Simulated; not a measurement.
System: wurtzite CuI, space group P6_3mc (No. 186), 4 atoms in the cell. The cell is scaled at fixed shape and fractional positions. At 28.51 Å³/atom, a = 4.310 Å, c = 7.090 Å (hexagonal axes). Method: PBE, built-in PAW, no spin polarisation, no spin-orbit coupling, 7×7×4 k mesh, 420 eV cutoff.

At −0.4 GPa the lowest conduction levels at the points plotted lie 1.10 eV (Γ) and 2.20 eV (A) above the valence top at Γ.

How does each level move from −2.2 GPa to 2.2 GPa?

Γ rises by 0.31 eV and A rises by 0.22 eV. Straight lines through the points have slopes of +70 at Γ and +49 at A (meV per GPa). The lowest is the one at Γ, over the whole range, so among these points the gap stays direct.

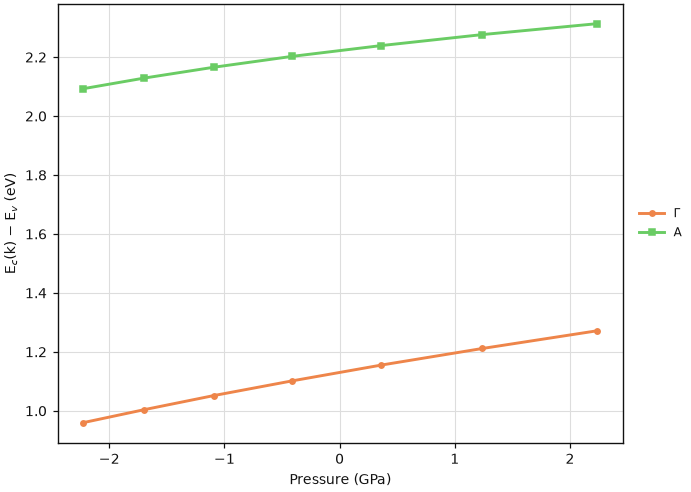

Lowest conduction level at each named k point, counted from the valence-band top at Γ.

```csv
pressure,Γ (eV),A (eV),volume (Å³/atom)
−2.2 GPa,0.96,2.09,30.23
−1.7 GPa,1.00,2.13,29.66
−1.1 GPa,1.05,2.17,29.09
−0.4 GPa,1.10,2.20,28.51
0.4 GPa,1.16,2.24,27.94
1.2 GPa,1.21,2.28,27.37
2.2 GPa,1.27,2.31,26.80
```

Spin-orbit coupling is left out, which matters for I. LDA, GGA and most meta-GGA functionals understate gaps. The usual form of CuI is zincblende.

Timing: 7 timed runs behind this (PBE single point; inputs of 4 atoms) needed 4.6 to 6.4 s of wall time each (median 4.9 s), on 2 threads of Arm Neoverse V2. Launch command: `dft run input.yaml --threads 2 --pin off --max-ram 5120MiB --backend cpu --events-out ev --progress --plain --runs-dir out`. The hosts were shared with other jobs. The program was a development build.
